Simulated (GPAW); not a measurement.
# ZrS2 (P-3m1) in GPAW: a series of runs, part 2 of 2

GPAW 26.7.0. Earlier steps stand in the parts before.

## 4. Band structure, PBE, spin-orbit coupling, no magnetisation

run.py

```python
import numpy as np
from ase import Atoms
from ase.dft.bandgap import bandgap
from ase.io import write
from ase.units import GPa
from gpaw import GPAW, PW
from gpaw.spinorbit import soc_eigenstates

atoms = Atoms(['Zr', 'S', 'S'],
              cell=[[3.6913825498, 0.0, 0.0],
                    [-1.8456912749, 3.1968310632, 0.0],
                    [0.0, 0.0, 6.04107701]],
              scaled_positions=[[0.0, 0.0, 0.0],
                                [0.3333333333, 0.6666666667, 0.23790997],
                                [0.6666666667, 0.3333333333, 0.76209003]],
              pbc=True)

calc = GPAW(mode=PW(600),
            xc='PBE',
            kpts={'size': (6, 6, 4), 'gamma': True},
            occupations={'name': 'fermi-dirac', 'width': 0.05},
            nbands=24,
            convergence={'density': 1e-05, 'energy': 1e-05},
            maxiter=150,
            txt='gpaw.txt')
atoms.calc = calc
energy = atoms.get_potential_energy()
forces = atoms.get_forces()
stress = atoms.get_stress()
calc.write('gs.gpw')
write('result.traj', atoms)
print(f'Energy: {energy:.6f} eV')
print('Forces (eV/A):')
print(forces.round(4))
print('Stress (GPa):', (stress / GPa).round(3))
print('Fermi level:', round(calc.get_fermi_level(), 4), 'eV')
print(f'Gap: {bandgap(calc)[0]:.4f} eV, direct: {bandgap(calc, direct=True)[0]:.4f} eV')

path = atoms.cell.bandpath('GMKGALHA,LM,KH', npoints=60, eps=1e-4)
bs_calc = calc.fixed_density(kpts=path, symmetry='off', nbands=39,
                             convergence={'bands': 'CBM+6.0', 'eigenstates': 1e-6}, txt='bands.txt')
bs = bs_calc.band_structure()
bs.write('bs.json')
print(f'Gap on the path: {bandgap(bs_calc)[0]:.4f} eV')

soc = soc_eigenstates(bs_calc, theta=90, phi=0)
np.savetxt('soc_bands.dat', soc.eigenvalues(), fmt='%.4f')
mesh = soc_eigenstates('gs.gpw', theta=90, phi=0)
np.savetxt('soc_mesh.dat', mesh.eigenvalues(), fmt='%.4f')
print('Fermi level with spin-orbit coupling:', round(mesh.fermi_level, 4), 'eV')
```

Potentials or basis: GPAW PAW data sets (gpaw-data 1.2.1), pw.

On the command line:

```bash
> OMP_NUM_THREADS=1 python run.py
```

gpaw.txt:

```text
__  _  _
 | _ |_)|_||  |
 |__||  | ||/\| - 26.7.0

Input parameters:
  mode=PW(ecut=600.0),
  convergence={'density': 1e-05, 'energy': 1e-05},
  kpts=MonkhorstPack(size=(6, 6, 4), gamma=True),
  maxiter=150,
  nbands=24,
  occupations=Occupations(name='fermi-dirac', width=0.05),
  xc=XC(name='PBE')

Diagonalizing LCAO Hamiltonian
Converting LCAO to pw mode

            S

        S

       Zr

Atoms  # Å, Bohr magnetons
|   | symbol |         x |        y |        z |    initial magnetic moments |
|---|--------|-----------|----------|----------|-----------------------------|
| 0 |     Zr |  0.000000 | 0.000000 | 0.000000 | ( 0.0000,  0.0000,  0.0000) |
| 1 |      S | -0.000000 | 2.131221 | 1.437232 | ( 0.0000,  0.0000,  0.0000) |
| 2 |      S |  1.845691 | 1.065610 | 4.603845 | ( 0.0000,  0.0000,  0.0000) |

Unit cell  # Å
| periodic |         x |        y |        z |  lengths |     angles |
|----------|-----------|----------|----------|----------|------------|
|      yes |  3.691383 | 0.000000 | 0.000000 | 3.691383 |  90.000000 |
|      yes | -1.845691 | 3.196831 | 0.000000 | 3.691383 |  90.000000 |
|      yes |  0.000000 | 0.000000 | 6.041077 | 6.041077 | 120.000000 |

Number of symmetries: 12
Symmetry operations  # r_c * U_cc + t_c -> r_c
|    | kind |            matrix            |
|----|------|------------------------------|
|  0 |  σ   |  1, 1, 0,  0,-1, 0,  0, 0, 1 |
|  1 |  S6  |  1, 1, 0, -1, 0, 0,  0, 0,-1 |
|  2 |  E   |  1, 0, 0,  0, 1, 0,  0, 0, 1 |
|  3 |  C2  |  1, 0, 0, -1,-1, 0,  0, 0,-1 |
|  4 |  C2  |  0, 1, 0,  1, 0, 0,  0, 0,-1 |
|  5 |  C3  |  0, 1, 0, -1,-1, 0,  0, 0, 1 |
[... 141 lines left out ...]
|iter:   1| |  -21.062497 | +0.19 |       |
|iter:   2| |  -20.888374 | -1.48 | -1.02 |
|iter:   3| |  -20.315060 | -1.14 | -1.07 |
|iter:   4| |  -20.305984 | -2.16 | -1.55 |
|iter:   5| |  -20.301240 | -2.86 | -1.80 |
|iter:   6| |  -20.300182 | -3.33 | -2.02 |
|iter:   7| |  -20.300197 | -4.90 | -3.26 |
|iter:   8| |  -20.300200c| -6.22 | -3.66 |
|iter:   9| |  -20.300200c| -7.68c| -4.68 |
|iter:  10| |  -20.300200c| -8.42c| -5.34c|

Converged in 10 steps
Energy contributions relative to reference atoms: (reference = -119608.811030)

Energy contributions:
  Kinetic:          17.411581
  Coulomb:         -21.172149
  Zero:              0.478963
  External:          0.000000
  Xc:              -17.018594
  Entropy:          -0.000002
  Spinorbit:         0.000000
  ----------------------------
  Free energy:     -20.300201
  Extrapolated:    -20.300200

dipole moment: (-6.737529, -11.669742, -22.052405)  # |e|*Ang

Fermi level: 5.057
Eigenvalues  # (at kpt = [0.000, 0.000, 0.000])
| band index |      eig [eV] | occ [0-2] |
|------------|---------------|-----------|
|          0 |       -44.454 |     2.000 |
|        ... |               |           |
|          4 |        -8.024 |     2.000 |
|          5 |        -6.632 |     2.000 |
|          6 |         0.354 |     2.000 |
|          7 |         1.786 |     2.000 |
|          8 |         1.786 |     2.000 |
|          9 |         4.459 |     2.000 |
[... 8 lines left out ...]
|         18 |        10.445 |     0.000 |
|         19 |        14.112 |     0.000 |
|        ... |               |           |
|         23 |        18.440 |     0.000 |

Gap: 1.071 eV
Transition (v -> c):
  (s=0, k=4, n=11, [0.17, 0.00, 0.00]) -> (s=0, k=23, n=12, [0.50, 0.50, 0.50])
Direct/indirect transitions are different
Direct gap: 1.629 eV
Transition at: (s=0, k=0, n=11, [0.00, 0.00, 0.00])

Forces  # eV/Ang
|        x |       y |        z |
|----------|---------|----------|
| -0.00000 | 0.00000 |  0.00000 |  # Zr   0
| -0.00000 | 0.00000 |  0.00911 |  # S    1
|  0.00000 | 0.00000 | -0.00911 |  # S    2

Stress tensor  # eV/Ang^3
|        x |        y |         z |
|----------|----------|-----------|
| 0.000641 | 0.000000 |  0.000000 |
| 0.000000 | 0.000641 |  0.000000 |
| 0.000000 | 0.000000 | -0.005430 |

# Writing to gs.gpw (mode='')
```

stdout:

```text
Energy: -20.300200 eV
Forces (eV/A):
[[-0.      0.      0.    ]
 [-0.      0.      0.0091]
 [ 0.      0.     -0.0091]]
Stress (GPa): [ 0.103  0.103 -0.87   0.     0.     0.   ]
Fermi level: 5.0574 eV
Gap: 1.0711 eV, direct: 1.6290 eV
Gap on the path: 1.0239 eV
Fermi level with spin-orbit coupling: 5.0612 eV
```

bands.txt:

```text
Diagonalizing LCAO Hamiltonian
Converting LCAO to pw mode
convergence criteria:
- Maximum integral of absolute [eigenst]ate change: 1e-06 eV^2 / valence electron
maximum number of iterations: 150

SCF iterations
|iter     | |      energy | eigst |  dens |
|---------|-|-------------|-------|-------|
|iter:   1| |             | +0.91 |       |
[... 65 lines left out ...]
         [0.5       , 0.        , 0.125     ],
         [0.5       , 0.        , 0.        ],
         [0.33333333, 0.33333333, 0.        ],
         [0.33333333, 0.33333333, 0.1       ],
         [0.33333333, 0.33333333, 0.2       ],
         [0.33333333, 0.33333333, 0.3       ],
         [0.33333333, 0.33333333, 0.4       ],
         [0.33333333, 0.33333333, 0.5       ]])),
  maxiter=150,
  nbands=39,
  occupations=Occupations(name='fermi-dirac', width=0.05),
  symmetry=Symmetry(point_group=False, time_reversal=False),
  xc=XC(name='PBE')
```

Run time: 66 s. Hardware: 1 thread of Arm Neoverse V2, shared host; peak memory 0.35 GiB.

What came out:

```yaml
Free_energy: -20.3002 eV
Pressure: 0.2 GPa
Largest_force: 0.009 eV/Å
Band_gap_on_the_k_mesh: 1.05 eV, indirect (least direct gap 1.60 eV)
Band_gap_along_the_path: 1.02 eV, indirect (least direct gap 1.60 eV)
```

Forces on the atoms (eV/Å):
```
Zr   0.000  0.000  0.000
S    0.000  0.000  0.009
S    0.000  0.000 -0.009
```

Levels at the corners of the path, in eV from the valence-band top:
```csv
point,band 22,band 23,band 24,band 25,band 26,band 27
Γ,-0.05,-0.03,-0.03,1.57,1.57,1.58
M,-1.66,-1.17,-1.17,1.19,1.19,3.22
K,-1.97,-1.42,-1.42,2.18,2.18,3.13
Γ,-0.05,-0.03,-0.03,1.57,1.57,1.58
A,-0.23,-0.15,-0.15,1.55,1.55,1.55
L,-0.99,-0.78,-0.78,1.02,1.02,3.21
H,-1.75,-1.74,-1.74,2.27,2.27,2.89
A,-0.23,-0.15,-0.15,1.55,1.55,1.55
L,-0.99,-0.78,-0.78,1.02,1.02,3.21
M,-1.66,-1.17,-1.17,1.19,1.19,3.22
K,-1.97,-1.42,-1.42,2.18,2.18,3.13
H,-1.75,-1.74,-1.74,2.27,2.27,2.89
```

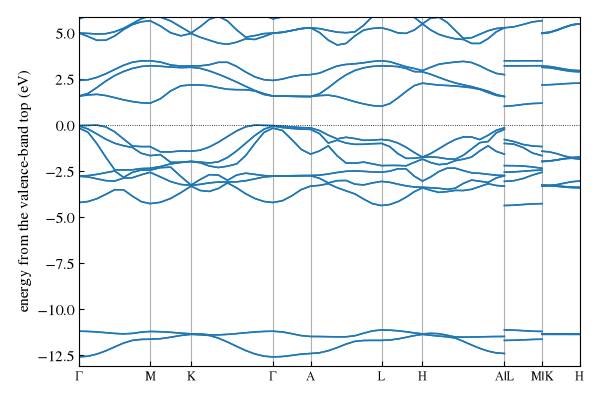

Bands along the path. Deeper bands lie below the picture.

Caveat: spin-orbit coupling was added after a scalar SCF, so levels and gaps hold it while energy, forces, pressure and moments don't; this program's spin-orbit splittings come out too wide for heavy elements; this functional lacks dispersion, which binds the layers, so pressure and spacing across them come out too large.

## 5. Band structure, LDA

run.py

```python
from ase.dft.bandgap import bandgap
from ase.io import read, write
from ase.units import GPa
from gpaw import GPAW, PW

atoms = read('POSCAR')

calc = GPAW(mode=PW(600),
            xc='LDA',
            kpts={'size': (8, 8, 5), 'gamma': True},
            occupations={'name': 'fermi-dirac', 'width': 0.05},
            nbands=24,
            convergence={'density': 1e-05, 'energy': 1e-05},
            maxiter=150,
            txt='gpaw.txt')
atoms.calc = calc
energy = atoms.get_potential_energy()
forces = atoms.get_forces()
stress = atoms.get_stress()
calc.write('gs.gpw')
write('result.traj', atoms)
print(f'Energy: {energy:.6f} eV')
print('Forces (eV/A):')
print(forces.round(4))
print('Stress (GPa):', (stress / GPa).round(3))
print('Fermi level:', round(calc.get_fermi_level(), 4), 'eV')
print(f'Gap: {bandgap(calc)[0]:.4f} eV, direct: {bandgap(calc, direct=True)[0]:.4f} eV')

path = atoms.cell.bandpath('GMKGALHA,LM,KH', npoints=100, eps=1e-4)
bs_calc = calc.fixed_density(kpts=path, symmetry='off', nbands=39,
                             convergence={'bands': 'CBM+6.0', 'eigenstates': 1e-6}, txt='bands.txt')
bs = bs_calc.band_structure()
bs.write('bs.json')
print(f'Gap on the path: {bandgap(bs_calc)[0]:.4f} eV')
```

POSCAR

```
ZrS2
1.0
    3.6913825498      0.0000000000      0.0000000000
   -1.8456912749      3.1968310632      0.0000000000
    0.0000000000      0.0000000000      6.0410770100
Zr S
1 2
Direct
    0.0000000000      0.0000000000      0.0000000000
    0.3333333333      0.6666666667      0.2379099700
    0.6666666667      0.3333333333      0.7620900300
```

Potentials or basis: the program's PAW data sets (release 1.2.1) made for this functional, pw.

On the command line:

```bash
> OMP_NUM_THREADS=1 python run.py
```

Run time: 1.7 min. Hardware: 1 thread of Arm Neoverse V2, shared host; peak memory 0.43 GiB.

Results (log left out):

```
Free energy             : -22.2544 eV
Pressure                : -5.0 GPa
Largest force           : 0.342 eV/Å
Band gap on the k mesh  : 0.94 eV, indirect (least direct gap 1.53 eV)
Band gap along the path : 0.91 eV, indirect (least direct gap 1.53 eV)
```

Forces in eV/Å, atoms in the order of the input:
```
Zr   0.000  0.000  0.000
S    0.000  0.000 -0.342
S    0.000  0.000  0.342
```

Stress tensor (GPa, compression positive):
```
-5.55  0.00  0.00
 0.00 -5.55  0.00
 0.00  0.00 -3.76
```

Levels at the corners of the path, in eV from the valence-band top:
| point | band 10 | band 11 | band 12 | band 13 | band 14 | band 15 |
| --- | --- | --- | --- | --- | --- | --- |
| Γ | -0.09 | -0.09 | -0.06 | 1.47 | 1.47 | 2.30 |
| M | -2.39 | -1.69 | -1.18 | 1.09 | 3.13 | 3.39 |
| K | -1.99 | -1.99 | -1.43 | 2.07 | 3.09 | 3.09 |
| Γ | -0.09 | -0.09 | -0.06 | 1.47 | 1.47 | 2.30 |
| A | -1.66 | -0.19 | -0.19 | 1.45 | 1.45 | 2.62 |
| L | -2.23 | -0.98 | -0.79 | 0.91 | 3.13 | 3.39 |
| H | -1.89 | -1.75 | -1.75 | 2.17 | 2.82 | 2.82 |
| A | -1.66 | -0.19 | -0.19 | 1.45 | 1.45 | 2.62 |
| L | -2.23 | -0.98 | -0.79 | 0.91 | 3.13 | 3.39 |
| M | -2.39 | -1.69 | -1.18 | 1.09 | 3.13 | 3.39 |
| K | -1.99 | -1.99 | -1.43 | 2.07 | 3.09 | 3.09 |
| H | -1.89 | -1.75 | -1.75 | 2.17 | 2.82 | 2.82 |

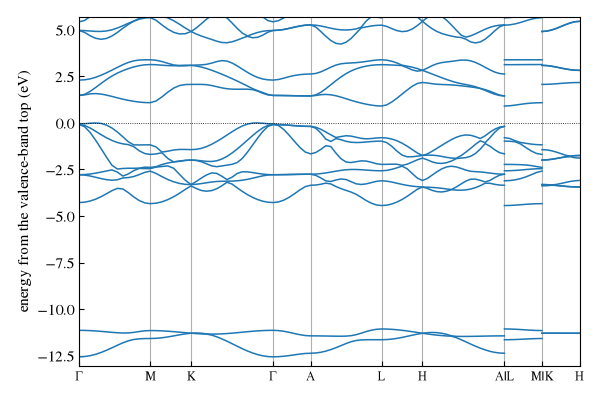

Bands along the path. Deeper bands lie below the picture.

## 6. The runs side by side

| level | potentials or basis | spin | k mesh | band points | spin axis theta (degrees) | spin axis phi (degrees) | soc after scf | gap on the mesh (eV) | pressure (GPa) | largest force (eV/Å) |
| --- | --- | --- | --- | --- | --- | --- | --- | --- | --- | --- |
| PBEsol | PAW data sets generated in the run's folder for this functional, pw | off | 8 × 8 × 5 | 100 | - | - | - | 0.98 | -2.8 | 0.17 |
| PBE | GPAW PAW data sets (gpaw-data 1.2.1), pw | off | 8 × 8 × 5 | 100 | - | - | - | 1.05 | 0.2 | 0.02 |
| PBE | GPAW PAW data sets (gpaw-data 1.2.1), pw | SOC, no magnetisation | 6 × 6 × 4 | 60 | 90 | 0 | second variation | 1.05 | 0.2 | 0.01 |
| LDA | the program's PAW data sets (release 1.2.1) made for this functional, pw | off | 8 × 8 × 5 | 100 | - | - | - | 0.94 | -5.0 | 0.34 |

Alike in all rows: task band structure; cell as given; cutoff (eV) 600; smearing fermi-dirac 0.05 eV.

Caveats: this functional lacks dispersion, which binds the layers, so pressure and spacing across them come out too large (some runs); spin-orbit coupling was added after a scalar SCF, so levels and gaps hold it while energy, forces, pressure and moments don't (some runs); this program's spin-orbit splittings come out too wide for heavy elements (some runs).

Absolute energies hang on the potentials; compare differences alone.

## 7. Comparison with measurements

Step 2. A measured gap of ZrS2 is 1.68 eV (indirect; quoted in “Stress-Tuned Optical Transitions in Layered 1T-MX2 (M= Hf, Zr, Sn; X= S, Se) Crystals”, 2022, arxiv:2210.12074); the calculated 0.95 eV misses it by -0.73 eV. Spin-orbit coupling on Zr is left out. The value is that of PBEsol, without temperature or zero-point motion. Semilocal functionals fall short of measured gaps as a rule. The cell is a database's relaxed one, not the measured one, which moves gaps too.

Step 3. Against the measured gap of ZrS2, 1.68 eV (indirect; quoted in “Stress-Tuned Optical Transitions in Layered 1T-MX2 (M= Hf, Zr, Sn; X= S, Se) Crystals”, 2022, arxiv:2210.12074), the calculated 1.03 eV is off by -0.65 eV. Spin-orbit coupling on Zr is left out. The value is that of PBE, without temperature or zero-point motion. Semilocal functionals fall short of measured gaps as a rule. The cell is a database's relaxed one, not the measured one, which moves gaps too.

Step 4. Against the measured gap of ZrS2, 1.68 eV (indirect; quoted in “Stress-Tuned Optical Transitions in Layered 1T-MX2 (M= Hf, Zr, Sn; X= S, Se) Crystals”, 2022, arxiv:2210.12074), the calculated 1.02 eV is off by -0.66 eV. The value is that of PBE, without temperature or zero-point motion. Semilocal functionals fall short of measured gaps as a rule. The cell is a database's relaxed one, not the measured one, which moves gaps too.

Step 5. Against the measured gap of ZrS2, 1.68 eV (indirect; quoted in “Stress-Tuned Optical Transitions in Layered 1T-MX2 (M= Hf, Zr, Sn; X= S, Se) Crystals”, 2022, arxiv:2210.12074), the calculated 0.91 eV is off by -0.77 eV. Spin-orbit coupling on Zr is left out. The value is that of LDA, without temperature or zero-point motion. Semilocal functionals fall short of measured gaps as a rule. The cell is a database's relaxed one, not the measured one, which moves gaps too.
